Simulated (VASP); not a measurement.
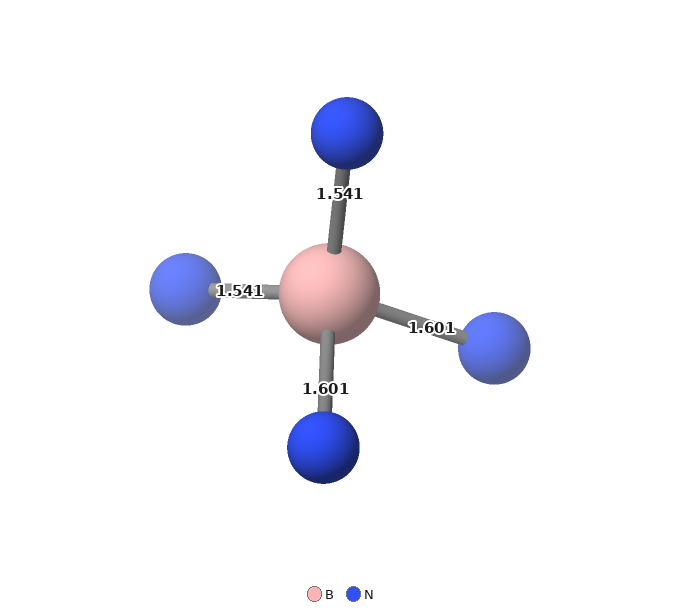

The surroundings of site B1 (at 0.826, 0.174, 0.500) in BN (P4_2/mnm, No. 136), with bond lengths in Å.

Origin of the cell: a cell listed in the Materials Project, as set up for an electronic-structure calculation.

```xyz
8
Lattice="4.4242 0.0000 0.0000 0.0000 4.4242 0.0000 0.0000 0.0000 2.5504" Properties=species:S:1:pos:R:3 pbc="T T T"
N     0.8291    0.8291    1.2752
N     3.0412    1.3830    0.0000
N     1.3830    3.0412    0.0000
N     3.5951    3.5951    1.2752
B     3.6532    0.7711    1.2752
B     2.9832    2.9832    0.0000
B     1.4410    1.4410    0.0000
B     0.7711    3.6532    1.2752
```

Bond valence s = exp((R0 − d)/b), R0 fitted to published crystal structures with b = 0.37 Å; R0 in Å: B3+–N 1.483.

Calculate the bond-valence sum of B1 from the bonds drawn.

Answer. 2 × 0.855 + 2 × 0.727 = 3.16 v.u., against a formal valence of 3: overbonded (bonds short for this ion) by 0.16.

And over the whole structure?

Answer.
```csv
site,"x, y, z",formal valence,bond-valence sum,difference
N1,"0.187, 0.187, 0.500",−3,3.34,0.34
B1,"0.826, 0.174, 0.500",+3,3.34,0.34
```

These sums include all anions within 5 Å. The global instability index (root mean square of the differences over all atoms) is 0.34 v.u.: above 0.2, which by the usual rule of thumb marks a strained structure, or a parameter that doesn't suit the bond. The cell was not relaxed for this table, and a volume that is off by a few per cent shifts all sums together.

Time and hardware: the PBE single point behind this (8 atoms in its input) needed 46 s (wall time) on one MPI rank of AMD EPYC 9R45 (Zen 5). Launch command: `mpirun -np 1 vasp_std > vasp.out`. The host was shared, so the time is rough.
